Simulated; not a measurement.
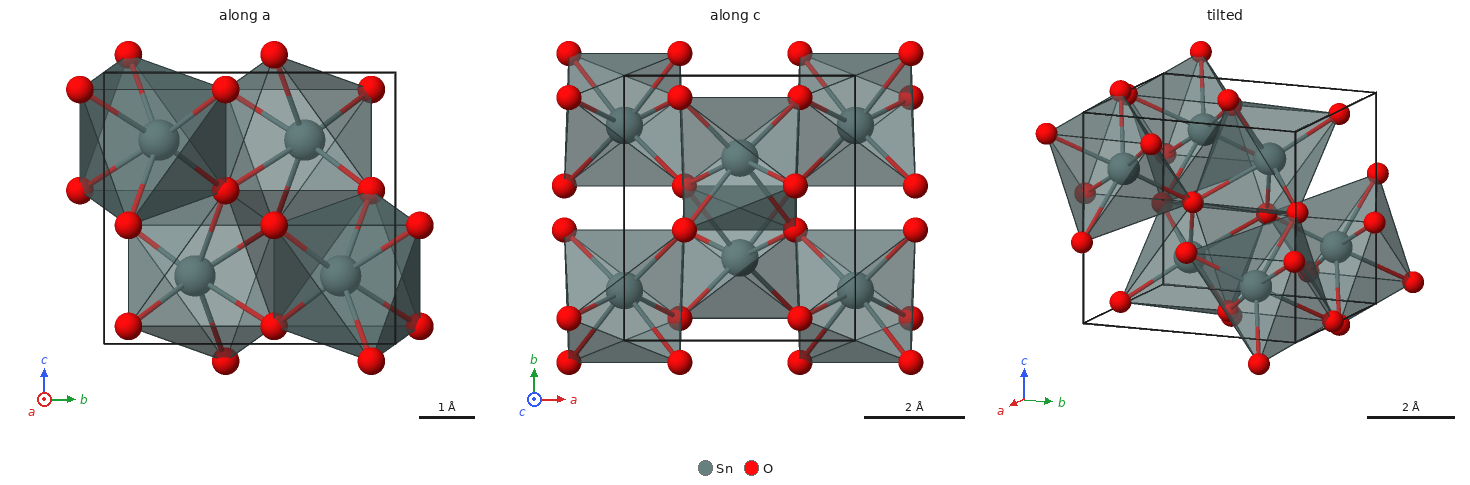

Drawn in the polyhedral manner and seen along the a axis, along the c axis and slightly off an axis. The lines enclose the conventional unit cell; boundary atoms appear with their images. Some atoms of the next cells are drawn as well.

- The formula is SnO₂.
- The lattice is primitive orthorhombic and the space group Pbcn (No. 60).
- It has 12 atoms to the cell (4 Sn, 8 O).
- Each Sn is bonded to six O at about 1.9 to 2.0 Å. The O atoms are each bonded to three Sn at about 1.9 to 2.0 Å.
- The bonds build a three-dimensional framework.

It goes back to a structure listed in the Materials Project. It was relaxed at fixed volume with DFT LDA, scalar-relativistic, plane waves, PAW.

At this level of theory the run's own cell isn't at rest (compressed, at 30 GPa), so its distances can differ from those at equilibrium, the more so the softer the solid.

Run time: a run of the LDA fixed-volume relaxation behind this (12 atoms in its input) took 2.4 min of wall time on 2 threads of Arm Neoverse V1, with a peak memory of 0.65 GiB. The host was shared, and the program was a development build.
